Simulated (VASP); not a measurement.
# I (Im-3m) in VASP: a series of runs, part 2 of 2

VASP 6.6.1. Earlier steps stand in the parts before.

## (8) Phonons, r2SCAN

The input, POSCAR:

```
I
1.0
   -2.0893754423      2.0893754423      2.0893754423
    2.0893754423     -2.0893754423      2.0893754423
    2.0893754423      2.0893754423     -2.0893754423
I
1
Direct
    0.0000000000      0.0000000000      0.0000000000
```

The input, INCAR.step1:

```
PREC = Accurate ; ENCUT = 600
EDIFF = 1E-8 ; ISMEAR = 0
SIGMA = 0.05 ; LREAL = False
LASPH = True ; NELM = 80
ALGO = Normal ; ISIF = 3
LWAVE = False ; LCHARG = False
METAGGA = R2SCAN ; LMIXTAU = True
IBRION = 2 ; NSW = 40
EDIFFG = -0.002
```

The input, INCAR.step2:

```
PREC = Accurate ; ENCUT = 600
EDIFF = 1E-8 ; ISMEAR = 0
SIGMA = 0.05 ; LREAL = False
LASPH = True ; NELM = 80
ALGO = Normal ; ISIF = 2
LWAVE = False ; LCHARG = False
METAGGA = R2SCAN ; LMIXTAU = True
IBRION = 6 ; NFREE = 2
POTIM = 0.015 ; NSW = 1
```

The input, KPOINTS:

```
regular mesh
0
Gamma
  7 7 7
```

Potentials or basis: VASP PAW PBE potentials, release 64 (I).

The run is started by

```console
cat potpaw_PBE.64/I/POTCAR > POTCAR
cp INCAR.step1 INCAR
mpirun -np 1 vasp_std > vasp.out
cp CONTCAR POSCAR
cp INCAR.step2 INCAR
mpirun -np 1 vasp_std > vasp.out
```

OUTCAR:

```text
PREC = Accurate
   ENCUT = 600
   EDIFF = 1E-8
   ISMEAR = 0
   LREAL = False
   LASPH = True
   NELM = 80
   ISIF = 2
   METAGGA = R2SCAN
   IBRION = 6
   NFREE = 2
   POTIM = 0.015
   NSW = 1

 ion  position               nearest neighbor table
   1  0.000  0.000  0.000-

  LATTYP: Found a body centered cubic cell.
 ALAT       =     4.1602166404

  Lattice vectors:

 A1 = (  -2.0801083202,   2.0801083202,   2.0801083202)
[... 490 lines left out ...]
  energy  without entropy=      -24.0580962655  energy(sigma->0) =      -24.05910023

 INTERNAL STRAIN TENSORS FROM DISPLACED ATOMS
 ============================================

 INTERNAL STRAIN TENSOR FOR ION    1 for displacements in x,y,z  (eV/Angst):
          X           Y           Z          XY          YZ          ZX
  --------------------------------------------------------------------------------
  x     0.00000     0.00000     0.00000     0.00000     0.00000     0.00000
  y     0.00000     0.00000     0.00000     0.00000     0.00000     0.00000
  z     0.00000     0.00000     0.00000     0.00000     0.00000     0.00000

 Eigenvectors and eigenvalues of the dynamical matrix
 ----------------------------------------------------

   1 f  =    0.000000 THz     0.000000 2PiTHz    0.000000 cm-1     0.000000 meV
             X         Y         Z           dx          dy          dz
      0.000000  0.000000  0.000000     1.000000    0.000000    0.000000

   2 f  =    0.000000 THz     0.000000 2PiTHz    0.000000 cm-1     0.000000 meV
             X         Y         Z           dx          dy          dz
      0.000000  0.000000  0.000000     0.000000    1.000000    0.000000

   3 f  =    0.000000 THz     0.000000 2PiTHz    0.000000 cm-1     0.000000 meV
             X         Y         Z           dx          dy          dz
      0.000000  0.000000  0.000000     0.000000    0.000000    1.000000

 ELASTIC MODULI CONTR FROM IONIC RELAXATION (kBar)
 Direction    XX          YY          ZZ          XY          YZ          ZX
 --------------------------------------------------------------------------------
 XX           0.0000      0.0000      0.0000      0.0000      0.0000      0.0000
 YY           0.0000      0.0000      0.0000      0.0000      0.0000      0.0000
 ZZ           0.0000      0.0000      0.0000      0.0000      0.0000      0.0000
 XY           0.0000      0.0000      0.0000      0.0000      0.0000      0.0000
 YZ           0.0000      0.0000      0.0000      0.0000      0.0000      0.0000
 ZX           0.0000      0.0000      0.0000      0.0000      0.0000      0.0000
 --------------------------------------------------------------------------------
```

OSZICAR.step1:

```text
N       E                     dE             d eps       ncg     rms          rms(c)
DAV:   1     0.306697899839E-01    0.30670E-01   -0.30391E+03   280   0.851E+02
DAV:   2    -0.246595076408E+02   -0.24690E+02   -0.24188E+02   371   0.105E+02
DAV:   3    -0.254255134402E+02   -0.76601E+00   -0.75561E+00   364   0.219E+01
[... 48 lines left out ...]
DAV:   7    -0.240601874677E+02   -0.18666E-06   -0.31559E-08   294   0.315E-03    0.222E-04
DAV:   8    -0.240601874833E+02   -0.15631E-07   -0.74011E-10   161   0.458E-04    0.301E-04
DAV:   9    -0.240601874562E+02    0.27138E-07   -0.11595E-09   161   0.474E-04    0.216E-04
DAV:  10    -0.240601874279E+02    0.28315E-07   -0.27649E-09   161   0.828E-04    0.147E-04
DAV:  11    -0.240601874299E+02   -0.20073E-08   -0.94741E-11   147   0.141E-04
   4 F= -.24060187E+02 E0= -.24059183E+02  d E =-.515628E-03
```

It took 3.3 min on 1 thread of Intel Xeon Platinum 8488C (Sapphire Rapids), shared host; peak memory 0.17 GiB.

What came out:

```yaml
Relaxed_volume: 36.00 Å³/atom
Relaxed_cell: a = 3.603 Å, b = 3.603 Å, c = 3.603 Å, α = 109.47°, β = 109.47°, γ = 109.47°
Space_group_after_relaxing: Im-3m (No. 229)
```

Step by step:
| step | energy change (eV) | largest force (eV/Å) | pressure (GPa) | volume (Å³) |
| --- | --- | --- | --- | --- |
| 1 | 0.0000 | 0.0000 | -0.32 | 36.48 |
| 2 | -0.0005 | 0.0000 | -0.07 | 36.10 |
| 3 | -0.0005 | 0.0000 | -0.01 | 36.02 |
| 4 | -0.0005 | 0.0000 | 0.00 | 36.00 |

Final structure:
```cif
data_structure
_symmetry_space_group_name_H-M 'P 1'
_symmetry_Int_Tables_number 1
_cell_length_a 3.6029
_cell_length_b 3.6029
_cell_length_c 3.6029
_cell_angle_alpha 109.471
_cell_angle_beta 109.471
_cell_angle_gamma 109.471
_cell_volume 36.00
loop_
_atom_site_label
_atom_site_type_symbol
_atom_site_fract_x
_atom_site_fract_y
_atom_site_fract_z
_atom_site_occupancy
I1 I 0.00000 0.00000 0.00000 1
```

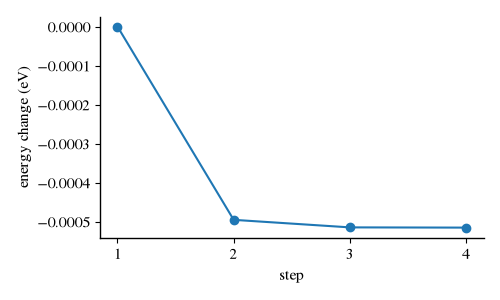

Energy along the run.

Caveat: the PAW data sets were made with another functional, which shifts forces and pressure a little.

## (9) Equation of state, r2SCAN

Potentials or basis: VASP PAW PBE potentials, release 64 (I).

No new run: the results of the series are fitted here.

Results:

| Item | Value |
| --- | --- |
| Equilibrium volume | 36.21 Å³/atom |
| Bulk modulus | 25 GPa |
| Pressure derivative of the bulk modulus | 5.3 |

Energy against volume, from the lowest point:
| volume (Å³/atom) | energy (meV/atom) |
| --- | --- |
| 34.296 | 8.71 |
| 35.025 | 3.08 |
| 35.755 | 0.29 |
| 36.485 | 0.00 |
| 37.214 | 1.91 |
| 37.944 | 5.76 |
| 38.674 | 11.31 |

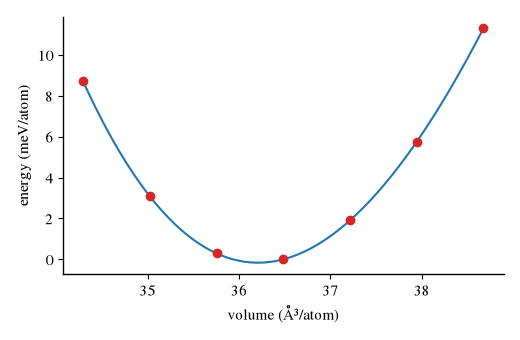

The points and the Birch-Murnaghan fit.

Caveat: the PAW data sets were made with another functional, which shifts forces and pressure a little. Spin-orbit coupling is left out, which matters for the levels of I.
